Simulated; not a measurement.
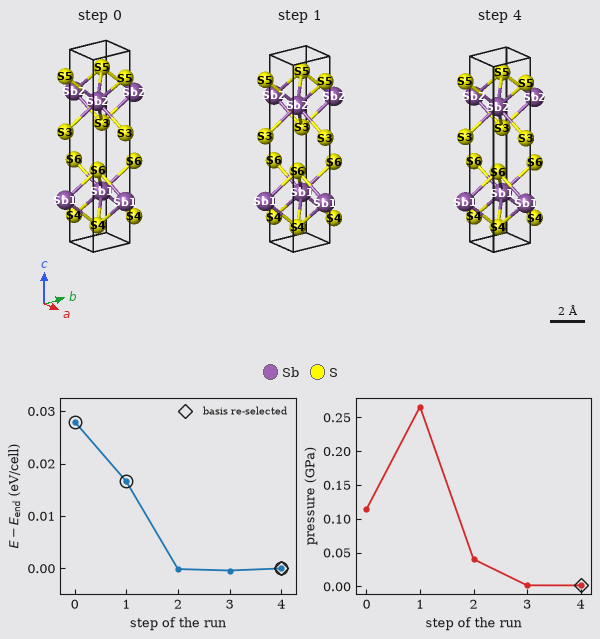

Frames of a relaxation of a crystal of SbS2 (a generated structure, set up in P6_3/mmc), marked on the history of the run. The picture is a ball-and-stick view of the cell of the calculation, seen slightly off an axis.

Case: W → Sb on all its sites, cell and atoms relaxed.

Method: DFT PBEsol, scalar-relativistic, plane waves, PAW.

Input
```yaml
crystal:
  lattice:
    - [3.6136927255, 0.0, 0.0]
    - [-1.8068463627, 3.1295497018, 0.0]
    - [0.0, 0.0, 11.6916790131]
  atoms:
    - { symbol: Sb, position: [0.3333333333, 0.6666666667, 0.25] }
    - { symbol: Sb, position: [0.6666666667, 0.3333333333, 0.75] }
    - { symbol: S, position: [0.3333333333, 0.6666666667, 0.6060606965] }
    - { symbol: S, position: [0.6666666667, 0.3333333333, 0.1060606965] }
    - { symbol: S, position: [0.3333333333, 0.6666666667, 0.8939393035] }
    - { symbol: S, position: [0.6666666667, 0.3333333333, 0.3939393035] }
basis:
  ecutwfc: 420
kpoints:
  mp_grid: { grid: [12, 12, 4] }
hamiltonian:
  xc: pbesol
scf:
  occupations: { method: gaussian, width: 0.1 }
output:
  forces: true
  stress: true
  eigenvalues: true
relax:
  adjacent_minimum: "off"
  f_tol: 0.01
  max_steps: 60
  cell: { stress_tol: 0.1 }
```

Command:
```bash
dft run input.yaml --threads 1 --pin off --max-ram 2560MiB --backend cpu --events-out ev --progress --plain --runs-dir out
```

**What happens along the run?**

The energy falls by 28.0 meV per cell of the calculation in 3 accepted moves (4 points after the start). The largest force component goes from 0.13 to under 0.0001 eV/Å. Pressure: 0.11 GPa at the start and 0.00 GPa at the end. At 1 point the geometry stayed and the basis and grid were re-selected for the new cell (energy shift of 0.4 meV per cell of the calculation at most each time). The largest moves relative to the cell, 0.062 Å, are those of S3, S4, S5 and S6. S6 goes along +c. Sb stays in place. Cell: a = b 3.614 → 3.645 Å (+0.9 %), c 11.692 → 11.278 Å (−3.5 %). Volume −1.9 %. Near-neighbour distances that change, for instance: Sb1–S4 2.680 → 2.696 Å. The space group stays P6_3/mmc (No. 194). Energy changes below include the shifts from bases selected anew. From step 0 to 1: S atoms move most (0.08 Å), volume −3.3 %, energy −11.4 meV per cell of the calculation. From step 1 to 4: S atoms move most (0.02 Å), volume +1.5 %, energy −16.6 meV per cell of the calculation.

| step | E − E(0), meV/atom | largest force component, eV/Å | pressure, GPa | volume, Å³/atom | note |
| --- | --- | --- | --- | --- | --- |
| 0 | 0.00 | 0.1347 | 0.11 | 22.037 |  |
| 1 | -1.90 | 0.1696 | 0.27 | 21.313 |  |
| 2 | -4.69 | 0.0210 | 0.04 | 21.588 |  |
| 3 | -4.74 | 0.0001 | 0.00 | 21.626 |  |
| 4 | -4.67 | 0.0000 | 0.00 | 21.626 | same geometry, new basis |

Limits of the set-up: without a dispersion correction the spacing of layers or molecules that only dispersion holds together is unreliable.

Timing: the PBEsol cell relaxation behind this (6 atoms in its input) needed 56 s (wall time) on one thread of virtual AMD Turin (Zen 5), with a peak memory of 0.55 GiB. The host was shared, and the program was a development build.
